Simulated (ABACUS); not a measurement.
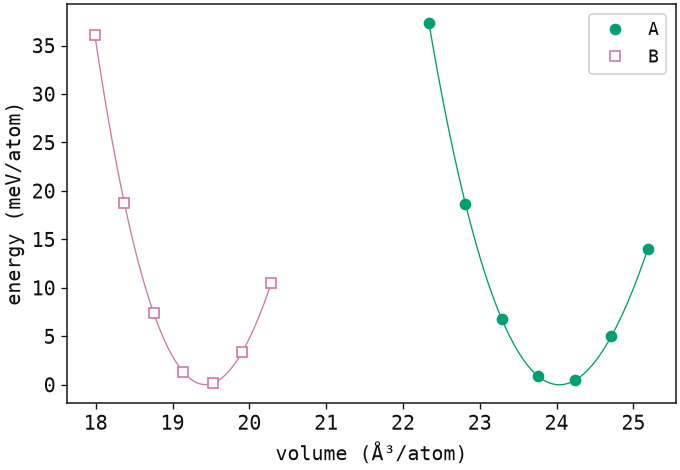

The figure compares two calculations of the energy against volume, each curve from its own zero. The first is for ZrS₂, space group P-3m1 (No. 164).

The cell holds 3 atoms.

Method: DFT in plane waves or numerical atomic orbitals with pseudopotentials, no spin polarisation; energies at scaled volumes of the given cell, shape and fractions fixed, counted from the fit's minimum, third-order Birch-Murnaghan fit (ABACUS 3.10.1). Level: PBE.

```csv
setting,value
k mesh,8×8×5
occupations,Fermi–Dirac
smearing width,0.05 eV
potentials,PseudoDojo NC SR 0.4.1 PBE standard
wave cutoff,1361 eV
density cutoff,5442 eV
program settings,basis DZP
```

In the second, Zr is replaced by Ti on all its sites, which gives TiS₂ in the same structure. The second calculation uses k mesh 9×9×5.

Which of A and B is the second calculation, and what did the change do?

Answer. B. The equilibrium volume falls from 24.04 to 19.43 Å³/atom (−19 %) and the bulk modulus rises from 88.1 to 95.5 GPa (+8.4 %).

For both, limits of the calculation: home made orbitals; the atomic fractions, and in a volume scan the shape, are frozen while scaling, which makes layered, chain and framework solids too stiff.

V0 and the bulk modulus come from third-order Birch–Murnaghan fits.

Time and hardware: 16 timed runs behind this (PBE equation of state; inputs of 3 atoms) took 4.9 to 48 s of wall time each (median 6.4 s), on 4 MPI ranks of Intel Xeon Platinum 8581C (Emerald Rapids) or Intel Xeon at 2.6 GHz (Ice Lake). Launch command: `OMP_NUM_THREADS=1 mpirun -np 4 abacus > log`. The hosts were shared, so the times are rough.
